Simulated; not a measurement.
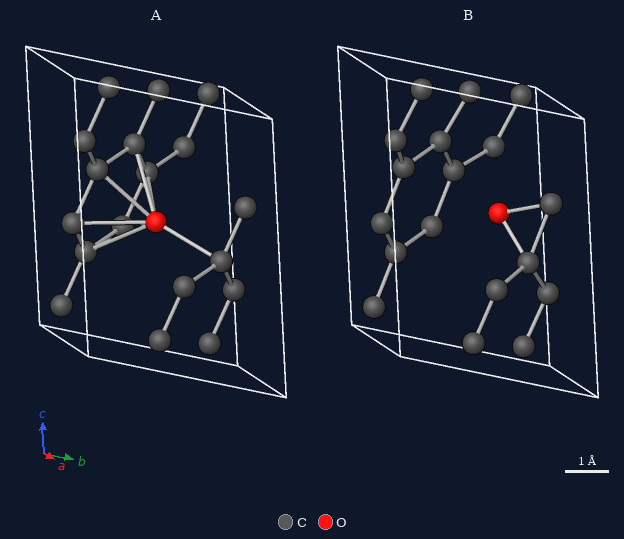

Two geometries of a defect cell of composition C$_{18}$O, drawn at one scale. One is the start of a relaxation, the other its converged end. Style: ball-and-stick. Shown: the cell of the calculation (origin shifted), slightly off an axis.

The calculation used an electronic-structure code, DFT PBE+D3(BJ), scalar-relativistic, plane waves, PAW. (plane-wave cutoff 420 eV; k-point mesh 3 × 3 × 2; occupations gaussian; smearing width 0.01 eV; mesh shifted by (0, 0, 0.5); no spin polarisation; atoms relaxed in a fixed cell; force threshold 0.025 eV/Å; at most 45 steps)

Q: Which one is relaxed?

A: Structure B is the relaxed one. Case: O interstitial, charge +0, atoms relaxed at the host's cell. Over 9 accepted moves (11 points after the start) the energy falls by 3.153 eV per cell of the calculation. The largest force component goes from 6.2 to 0.013 eV/Å. The line search rejected the trial steps at points 7, 9 of the run, counted from 0. The O atom moves most: 0.78 Å roughly along [1 2 1]. Largest moves by element: O 0.78 Å, C 0.19 Å. The cell stays as it was. Some distances before and after: C–O 2.330 → 1.424 Å, C–O 1.969 → 2.783 Å, C–O 2.125 → 2.920 Å, C–O 1.903 → 2.507 Å. New near contacts form, among them: C–O (2.33 → 1.42 Å). Bond angles that change, for instance: C–C–C 120.0° → 116.8°, C–C–C 120.0° → 122.7°.

Limits of the set-up: the periodic images lie only 5.1 Å apart, so the values are limited by the cell's size.

A run of the PBE+D3(BJ) relaxation behind this (19 atoms in its input) needed 36 s of wall time on 4 threads of Arm Neoverse V2, with a peak memory of 0.47 GiB. Launch command: `dft run input.yaml --threads 4 --pin off --max-ram 10240MiB --backend cpu --events-out ev --progress --plain --runs-dir out`. The machine was shared, so the time is rough. The program was a development build.
